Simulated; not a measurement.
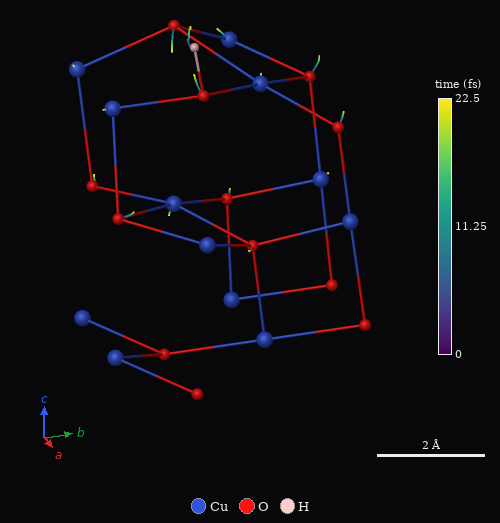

First-principles dynamics of H on CuO(111) (25 atoms in the cell), 22 fs long. It starts from the last geometry of an earlier run, with fresh velocities. Lines trace each atom's path, coloured by time; spheres stand at the starting positions. Fixed atoms have no trace. Seen slightly off an axis in the simulation cell, with the vacuum cut short.

Level of theory: DFT PBE-D3(BJ), scalar-relativistic, plane waves, PAW. Settings: plane-wave cutoff 420 eV; k-point mesh 2 × 2 × 1; Fermi-Dirac smearing 0.02 eV; spin collinear; low-accuracy preset; 8 atoms held fixed; constant energy (NVE); velocities drawn for 2400 K; time step 0.75 fs.

Q: Describe the motion.

A: In the second half of the run the atoms are, in the root-mean-square, this far from where they began (common drift taken out): O 0.32 Å, H 0.32 Å, Cu 0.17 Å. The run lasts only 22 fs, too short to tell vibration from diffusion. The mean temperature in the second half is 2063 K (standard deviation 120 K). The potential energy in the second half lies on average 29.6 meV per atom above the first frame. The total energy stays between −0.24 and 0.083 meV per atom of its start. A straight-line fit has a slope that amounts to −0.12 meV per atom over 22 fs (under 0.1 % of the mean kinetic energy), its mean offset in the second half is under 0.1 %, and the ripple about the line is 0.5 % of the kinetic energy's fluctuation. With a drift under 2 % and a ripple under 7 %, the integration is accurate.

Limits of the set-up: the k-point mesh may be coarse for a cell with partly filled bands; the program's low-accuracy preset was used; the periodic images lie only 5.8 Å apart, so the values are limited by the cell's size.

The run took 32 min on 4 threads of Arm Neoverse V2, on a shared host, peak memory 3.3 GiB.

PAW datasets: the set soft_1.
